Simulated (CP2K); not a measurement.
# Al2Cu: 6 runs along one coordinate

System: Al2Cu (P4/mmm, 3 atoms in the cell).
Method: Kohn-Sham DFT of a periodic cell, PBEsol, GTH-PBE with UZH-TZVP basis, no spin polarisation (CP2K 2026.2).

The 6 runs differ only in the geometry, by an even scaling of the cell at fixed fractional positions. The structure derives from a Materials Project entry.

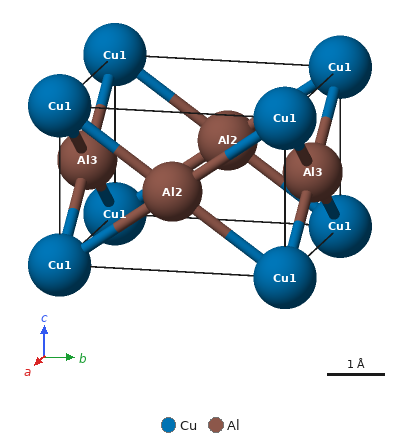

Figure 1. The structure of run 4 (ball-and-stick view of the cell of the calculation, seen slightly off an axis; atoms are numbered from 1 in the order of the input). An atom can appear more than once, as a periodic image.

### Input of run 4
```
&GLOBAL
  PROJECT al2cu_eos
  RUN_TYPE ENERGY_FORCE
  PRINT_LEVEL LOW
&END GLOBAL
&FORCE_EVAL
  METHOD QS
  STRESS_TENSOR ANALYTICAL
  &DFT
    BASIS_SET_FILE_NAME BASIS_MOLOPT_UZH
    POTENTIAL_FILE_NAME POTENTIAL_UZH
    WFN_RESTART_FILE_NAME previous-RESTART.kp
    &MGRID
      CUTOFF 450
      REL_CUTOFF 60
      NGRIDS 5
    &END MGRID
    &QS
      METHOD GPW
      EPS_DEFAULT 1.0E-10
    &END QS
    &KPOINTS
      SCHEME MONKHORST-PACK 7 7 9
      GAMMA_CENTERED T
      SYMMETRY T
      SYMMETRY_BACKEND SPGLIB
    &END KPOINTS
    &SCF
      SCF_GUESS RESTART
      EPS_SCF 1.0E-6
      MAX_SCF 100
      ADDED_MOS 15
      CHOLESKY OFF
      EPS_EIGVAL 1.0E-7
      &DIAGONALIZATION ON
        ALGORITHM STANDARD
      &END DIAGONALIZATION
      &MIXING ON
        METHOD BROYDEN_MIXING
        ALPHA 0.4
        BETA 1.5
        NBUFFER 8
      &END MIXING
      &SMEAR ON
        METHOD FERMI_DIRAC
        ELECTRONIC_TEMPERATURE [K] 580.226
      &END SMEAR
    &END SCF
    &XC
      &XC_FUNCTIONAL
        &GGA_X_PBE_SOL
        &END GGA_X_PBE_SOL
        &GGA_C_PBE_SOL
        &END GGA_C_PBE_SOL
      &END XC_FUNCTIONAL
    &END XC
    &PRINT
      &KPOINTS ON
      &END KPOINTS
      &MULLIKEN ON
      &END MULLIKEN
      &MO ON
        ENERGIES T
        OCCUPATION_NUMBERS T
        &EACH
          QS_SCF 0
        &END EACH
        ADD_LAST NUMERIC
      &END MO
    &END PRINT
  &END DFT
  &SUBSYS
    &CELL
      A 4.1323694281 0.0000000000 0.0000000000
      B 0.0000000000 4.1323694281 0.0000000000
      C 0.0000000000 0.0000000000 2.9104613262
      PERIODIC XYZ
    &END CELL
    &COORD
      SCALED
      Cu  0.0000000000 0.0000000000 0.0000000000
      Al  0.0000000000 0.5000000000 0.5000000000
      Al  0.5000000000 0.0000000000 0.5000000000
    &END COORD
    &KIND Cu
      BASIS_SET TZVP-MOLOPT-PBE-GTH-q11
      POTENTIAL GTH-PBE-q11
    &END KIND
    &KIND Al
      BASIS_SET TZVP-MOLOPT-PBE-GTH-q3
      POTENTIAL GTH-PBE-q3
    &END KIND
    &PRINT
      &ATOMIC_COORDINATES ON
      &END ATOMIC_COORDINATES
      &CELL ON
      &END CELL
    &END PRINT
  &END SUBSYS
  &PRINT
    &FORCES ON
    &END FORCES
    &STRESS_TENSOR ON
    &END STRESS_TENSOR
  &END PRINT
&END FORCE_EVAL
```

Command:
```bash
OMP_NUM_THREADS=1 cp2k.psmp -i al2cu_eos.inp -o al2cu_eos.out
```

Run 3 differs from it as follows:
```diff
-      A 4.1323694281 0.0000000000 0.0000000000
-      B 0.0000000000 4.1323694281 0.0000000000
-      C 0.0000000000 0.0000000000 2.9104613262
+      A 4.0776296128 0.0000000000 0.0000000000
+      B 0.0000000000 4.0776296128 0.0000000000
+      C 0.0000000000 0.0000000000 2.8719076301
```

### Results, with one run withheld

```csv
run,volume per atom (Å³),"free energy per atom, from the lowest run given (meV)",pressure (GPa)
1,15.267,9.79,5.65
2,15.592,0.85,3.22
3,15.917,?,?
4,16.567,0.00,−2.60
5,16.892,6.84,−4.13
6,17.216,16.62,−5.49
```

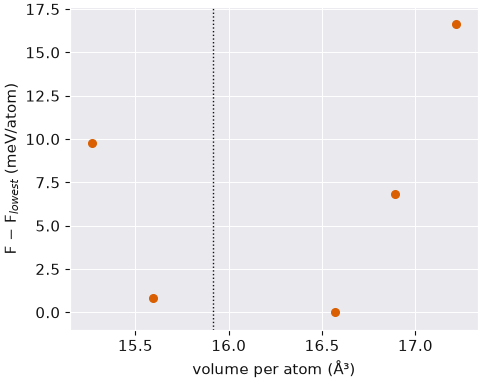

Figure 2. Free energy per atom of the runs given; the dotted line marks run 3.

Estimate the energy of run 3 from the others.

A cubic polynomial in V^(−2/3) (the Birch–Murnaghan form), fitted to the 5 runs given, misses them by at most 0.01 meV per atom. With x = V^(−2/3) − 0.15569 Å⁻², it reads F = −3.3467 − 1057.7 x + 4.3311e+05 x² + 9.325e+05 x³ (meV per atom). At run 3 it gives −3.43 meV per atom, and the run itself gives −3.43. The slope of the fit gives a pressure −dF/dV of 1.05 GPa there, and the run prints 1.05 GPa. The fit has its minimum at 16.089 Å³ per atom, where V d²F/dV² gives 95.1 GPa. Cell shape and fractional positions are held, so this is the stiffness under even scaling; the relaxed bulk modulus wasn't computed.

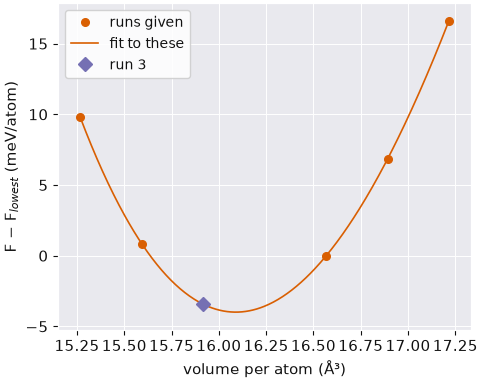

Figure 3. The fit and the withheld run.

### Some lines of the output (run 3)
```
[...]
 CELL| Volume [angstrom^3]:                                            47.751390
 CELL_REF| Volume [angstrom^3]:                                        47.751390
                        Smear method:                                FERMI_DIRAC
  Step     Update method      Time    Convergence         Total energy    Change
  Fermi energy:                                                 0.23606572867167
  Total energy:                                               -51.82344442732455
  Total energy (extrapolated to T->0):                        -51.82322031218679
 MO| E(Fermi):            0.236066 a.u.          6.423675 eV
 MO| Band gap:            0.201195 a.u.          5.474803 eV
 MO| Band gap:            0.314410 a.u.          8.555536 eV
 MO| Band gap:            0.371517 a.u.         10.109480 eV
```

Timing: 6 timed runs behind this (PBEsol single point; inputs of 3 atoms) needed 1.7 to 3 min of wall time each (median 2.2 min), on one thread of Arm Neoverse N1. The hosts were shared with other jobs, which can slow a run.
